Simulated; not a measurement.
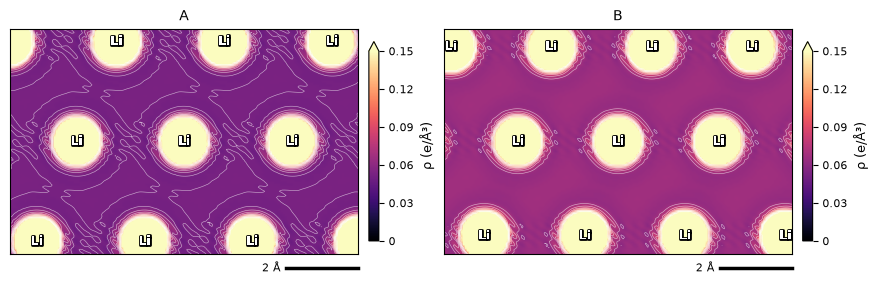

Li. The valence electron density of two cells that differ in size and shape, on the (011̄) plane of each (indices in the axes of the calculation cell), at one length scale and on one colour scale; one has 16.7 and the other 20.5 Å³ an atom.

Computed without spin polarisation.

These are results of DFT PBE, scalar-relativistic, plane waves, PAW, not measurements.

The larger cell:

```
Li
1.0
    -1.68000    1.68000    1.82000
     1.68000   -1.68000    1.82000
     1.68000    1.68000   -1.82000
Li
1
Cartesian
  0.0000 0.0000 0.0000
```

The smaller cell: a = 2.789 Å, b = 2.789 Å, c = 2.789 Å, α = 109.47°, β = 109.47°, γ = 109.47°.

Which is the denser cell? Describe the effect of the change.

Answer. Panel B is the smaller cell, by 19 % in volume. From the larger cell to the smaller, the shortest Li–Li contact goes from 2.99 to 2.79 Å, and the density at its midpoint from 0.05 to 0.06 e/Å³; the pressure goes from −0.2 to 3.7 GPa.

Time and hardware: of two timed runs behind this (PBE single point), the shorter needed 2.3 s of wall time and the longer 4.2 s, on one thread of virtual AMD Turin (Zen 5). The hosts were shared, so the times are rough. The program was a development build.
